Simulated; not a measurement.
The cell of CuW₇O₂₄ in space group I4/mmm. Source of the atomic positions: coordinates from a relaxation in a fixed cell with DFT PBE, scalar-relativistic, plane waves, PAW.

```cif
data_structure
_symmetry_space_group_name_H-M 'P 1'
_symmetry_Int_Tables_number 1
_cell_length_a 10.8219
_cell_length_b 10.8219
_cell_length_c 7.6523
_cell_angle_alpha 90.000
_cell_angle_beta 90.000
_cell_angle_gamma 90.000
_cell_volume 896.19
loop_
_atom_site_label
_atom_site_type_symbol
_atom_site_fract_x
_atom_site_fract_y
_atom_site_fract_z
_atom_site_occupancy
Cu1 Cu 0.00000 0.00000 0.50000 1
W1 W 0.00000 0.00000 0.00000 1
W2 W 0.74122 0.25878 0.00000 1
W3 W 0.75878 0.24122 0.50000 1
W4 W 0.74122 0.74122 0.00000 1
W5 W 0.75878 0.75878 0.50000 1
W6 W 0.50000 0.00000 0.00000 1
W7 W 0.50000 0.00000 0.50000 1
O1 O 0.50000 0.00000 0.25000 1
O2 O 0.50000 0.00000 0.75000 1
O3 O 0.75000 0.75000 0.25000 1
O4 O 0.75000 0.75000 0.75000 1
O5 O 0.75000 0.25000 0.25000 1
O6 O 0.75000 0.25000 0.75000 1
O7 O 0.00000 0.00000 0.75520 1
O8 O 0.00000 0.00000 0.24480 1
O9 O 0.37495 0.12427 0.00000 1
O10 O 0.37573 0.12505 0.50000 1
O11 O 0.62505 0.87573 0.00000 1
O12 O 0.62427 0.87495 0.50000 1
O13 O 0.62546 0.37454 0.00000 1
O14 O 0.62525 0.37475 0.50000 1
O15 O 0.87454 0.12546 0.50000 1
O16 O 0.87475 0.12525 0.00000 1
O17 O 0.62546 0.62546 0.00000 1
O18 O 0.62525 0.62525 0.50000 1
O19 O 0.37573 0.87495 0.50000 1
O20 O 0.37495 0.87573 0.00000 1
O21 O 0.87475 0.87475 0.00000 1
O22 O 0.87454 0.87454 0.50000 1
O23 O 0.62505 0.12427 0.00000 1
O24 O 0.62427 0.12505 0.50000 1
Cu2 Cu 0.50000 0.50000 0.00000 1
W8 W 0.50000 0.50000 0.50000 1
W9 W 0.24122 0.75878 0.50000 1
W10 W 0.25878 0.74122 0.00000 1
W11 W 0.24122 0.24122 0.50000 1
W12 W 0.25878 0.25878 0.00000 1
W13 W 0.00000 0.50000 0.50000 1
W14 W 0.00000 0.50000 0.00000 1
O25 O 0.00000 0.50000 0.75000 1
O26 O 0.00000 0.50000 0.25000 1
O27 O 0.25000 0.25000 0.75000 1
O28 O 0.25000 0.25000 0.25000 1
O29 O 0.25000 0.75000 0.75000 1
O30 O 0.25000 0.75000 0.25000 1
O31 O 0.50000 0.50000 0.25520 1
O32 O 0.50000 0.50000 0.74480 1
O33 O 0.87495 0.62427 0.50000 1
O34 O 0.87573 0.62505 0.00000 1
O35 O 0.12505 0.37573 0.50000 1
O36 O 0.12427 0.37495 0.00000 1
O37 O 0.12546 0.87454 0.50000 1
O38 O 0.12525 0.87475 0.00000 1
O39 O 0.37454 0.62546 0.00000 1
O40 O 0.37475 0.62525 0.50000 1
O41 O 0.12546 0.12546 0.50000 1
O42 O 0.12525 0.12525 0.00000 1
O43 O 0.87573 0.37495 0.00000 1
O44 O 0.87495 0.37573 0.50000 1
O45 O 0.37475 0.37475 0.50000 1
O46 O 0.37454 0.37454 0.00000 1
O47 O 0.12505 0.62427 0.50000 1
O48 O 0.12427 0.62505 0.00000 1
```

**Take as void every point where the procrystal density (the sum of the densities of spherically averaged neutral Hartree-Fock atoms) is below 0.003 e/bohr³. From Rb on the atoms have core potentials, so only their outer electrons count. What do the voids look like?**

The voids take about 4.7 % of the cell (42 Å³ of 896.2 Å³) and are bounded by about 150 Å² of surface per cell. They are isolated pockets that do not connect across cells.

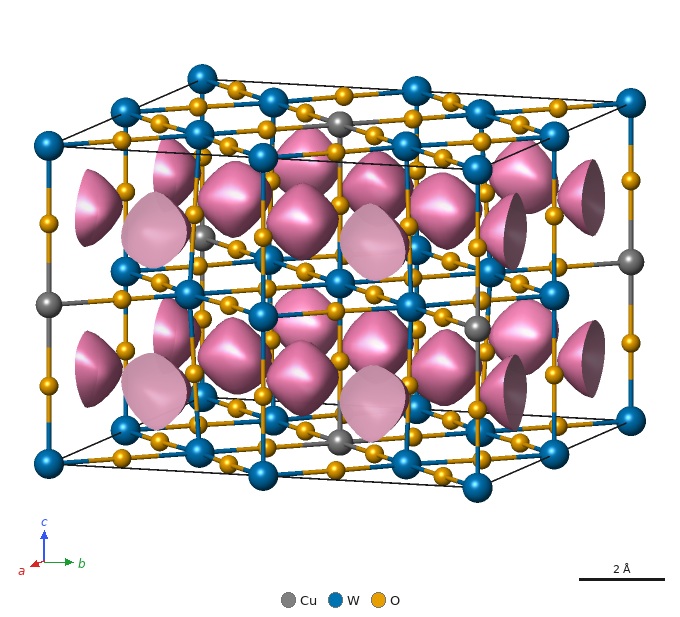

The voids drawn in 1×1×1 cells, view slightly off an axis. Pale faces close the region where the drawn box cuts it.

Run time: the PBE relaxation behind this (32 atoms in its input) took 14 min (wall time) on 4 threads of Arm Neoverse N1, with a peak memory of 2.5 GiB. Command: `dft run input.yaml --threads 4 --pin off --max-ram 8192MiB --backend cpu --events-out ev --progress --plain --runs-dir out`. The host was shared with other jobs. The program was a development build.
